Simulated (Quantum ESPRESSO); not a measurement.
```
Al O
1.0
     3.01748    0.00000    0.00000
    -1.50874    2.61322    0.00000
     0.00000    0.00000    7.57464
Al O
2 3
Direct
  0.00000 0.00000 0.72205
  0.00000 0.00000 0.27795
  0.00000 0.00000 0.50000
  0.66667 0.33333 0.80055
  0.33333 0.66667 0.19945
```

Space group P-3m1; a cell that goes back to a database of computed crystals (as listed there, or changed since), not necessarily the ambient phase.

Method: Kohn-Sham DFT of a periodic cell, PBE, SSSP 1.3 efficiency PBE in Quantum ESPRESSO 7.5.

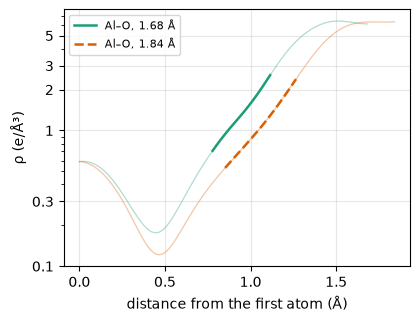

Al$_{2}$O$_{3}$. Valence electron density along straight lines between neighbouring atoms. Thin, pale parts lie inside the atomic spheres.

In a pseudopotential calculation such maps are meaningful between the atoms, not at the nuclei.

Question: What can be read from the curves?

Answer: Al–O (1.68 Å): ρ at the midpoint is about 0.91 e/Å³.
Al–O (1.84 Å): ρ is about 0.66 e/Å³ halfway.

Run time: the PBE single point behind this (5 atoms in its input) took 52 s (wall time) on 2 MPI ranks of Intel Xeon Platinum 8259CL (Skylake/Cascade Lake). The host was shared with other jobs.
